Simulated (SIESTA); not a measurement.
**A series of single points on SiO2**

System: SiO2 (P4₂/mnm, 6 atoms in the cell).
Method: Kohn-Sham DFT of a periodic cell, PBEsol, PseudoDojo 0.4 standard, converted to PSML, no spin polarisation (SIESTA 5.4.2).

The 7 runs differ only in the geometry, by an even scaling of the cell at fixed fractional positions. The structure derives from a Materials Project entry.

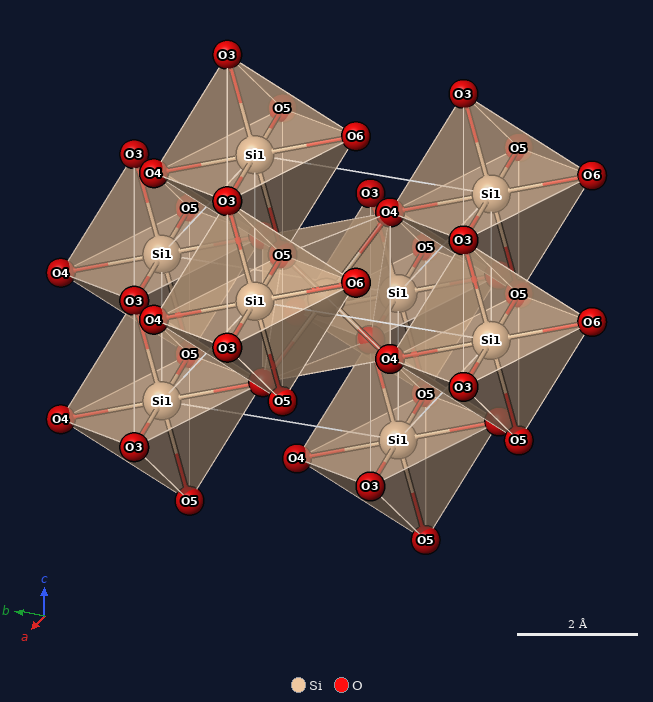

Figure 1. The structure of run 4 (polyhedral view of the cell of the calculation, seen at an oblique angle; polyhedra are completed across the faces of the cell; atoms are numbered from 1 in the order of the input).

**Input of run 4**
```
SystemName                      SiO2
SystemLabel                     SiO2
NumberOfSpecies                 2
NumberOfAtoms                   6
%block ChemicalSpeciesLabel
  1  14 Si
  2   8 O
%endblock ChemicalSpeciesLabel

LatticeConstant                 1.0 Ang
%block LatticeVectors
     4.2331690000     0.0000000000     0.0000000000
     0.0000000000     4.2331690000     0.0000000000
     0.0000000000     0.0000000000     2.6934950000
%endblock LatticeVectors
AtomicCoordinatesFormat         Fractional
%block AtomicCoordinatesAndAtomicSpecies
     0.0000000000     0.0000000000     0.0000000000  1  Si
     0.5000000000     0.5000000000     0.5000000000  1  Si
     0.8068390000     0.1931610000     0.5000000000  2  O
     0.3068390000     0.3068390000     0.0000000000  2  O
     0.1931610000     0.8068390000     0.5000000000  2  O
     0.6931610000     0.6931610000     0.0000000000  2  O
%endblock AtomicCoordinatesAndAtomicSpecies

%block kgrid.MonkhorstPack
    6   0   0  0.0
    0   6   0  0.0
    0   0  10  0.0
%endblock kgrid.MonkhorstPack
XC.Functional                   GGA
XC.Authors                      PBEsol
PAO.BasisSize                   DZP
PAO.EnergyShift                 0.003 Ry
Mesh.Cutoff                     800 Ry
OccupationFunction              FD
ElectronicTemperature           0.05 eV
MaxSCFIterations                120
SCF.MustConverge                false
SCF.Mixer.Method                Pulay
SCF.Mixer.Weight                0.25
SCF.Mixer.History               8
SCF.DM.Tolerance                5.0e-05
SCF.H.Tolerance                 1.0e-03 eV
WriteForces                     true
Charge.Mulliken                 end
Charge.Hirshfeld                end
Charge.Voronoi                  end
SaveRho                         true
SaveElectrostaticPotential      true
```

Command:
```bash
siesta < SiO2.fdf > SiO2.out 2>&1
```

Run 6 has the same physical settings and fractional positions; its lattice vectors (Å) are:
```
   4.288875    0.000000    0.000000
   0.000000    4.288875    0.000000
   0.000000    0.000000    2.728940
```

**Results, with one run withheld**

```tsv
run	volume per atom (Å³)	free energy per atom, from the lowest run given (meV)	pressure (GPa)	gap on the mesh (eV)
1	7.562	17.30	15.99	6.01
2	7.723	5.08	8.50	5.63
3	7.884	0.00	1.76	5.25
4	8.044	1.33	−4.30	4.90
5	8.205	8.46	−9.82	4.56
6	8.366	?	?	?
7	8.527	38.04	−19.19	3.92
```

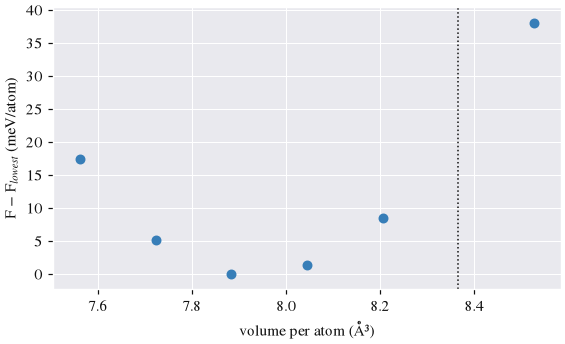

Figure 2. Free energy per atom of the runs given; the dotted line marks run 6.

Estimate the energy of run 6 from the others.

A cubic polynomial in V^(−2/3) (the Birch–Murnaghan form), fitted to the 6 runs given, misses them by at most 0.01 meV per atom. With x = V^(−2/3) − 0.25041 Å⁻², it reads F = 0.075868 − 587.55 x + 2.6988e+05 x² − 9979.4 x³ (meV per atom). At run 6 it gives 20.87 meV per atom, and the run itself gives 20.91. The slope of the fit gives a pressure −dF/dV of −14.79 GPa there, and the run prints −14.82 GPa. The fit has its minimum at 7.929 Å³ per atom, where V d²F/dV² gives 307 GPa. Cell shape and fractional positions are held, so this is the stiffness under even scaling; the relaxed bulk modulus wasn't computed. The gap on the mesh goes, without turning, from 6.01 eV in run 1 to 3.92 eV in run 7; run 6 has 4.23 eV. These are gaps of this functional on this mesh, which can miss the band edges; they aren't the measured gap.

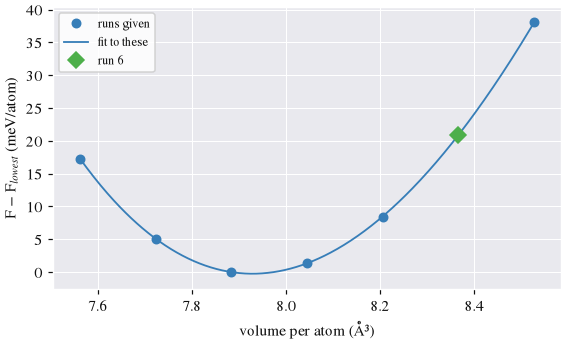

Figure 3. The fit and the withheld run.

**Some lines of the output (run 6)**
```
[...]
outcell: Cell volume (Ang**3)        :     50.1973
stepf: Fermi-Dirac step function
siesta: Etot    =     -2026.241242
siesta: FreeEng =     -2026.241242
        iscf     Eharris(eV)        E_KS(eV)     FreeEng(eV)     dDmax    Ef(eV) dHmax(eV)
siesta: E_KS(eV) =            -2030.7009
siesta: E_KS - E_eggbox =     -2030.7009
siesta: Etot    =     -2030.700857
siesta: FreeEng =     -2030.700857
siesta:         Fermi =      -6.286579
siesta: Cell volume =         50.197343 Ang**3
    Orbital volume contribution        =           3.386990 eV
```

Notes: Points of doubt noted for this run: mulliken charges of long orbitals. With a small basis of atomic orbitals these values can differ much from converged plane-wave results.

Cost: 7 timed runs behind this (PBEsol single point; inputs of 6 atoms) needed 4.6 to 6.3 min of wall time each (median 5.6 min), on one thread of AMD EPYC 7R43 (Zen 3). Launch command of the longest: `siesta SiO2.fdf > SiO2.out 2>&1`. The hosts were shared with other jobs, which can slow a run.
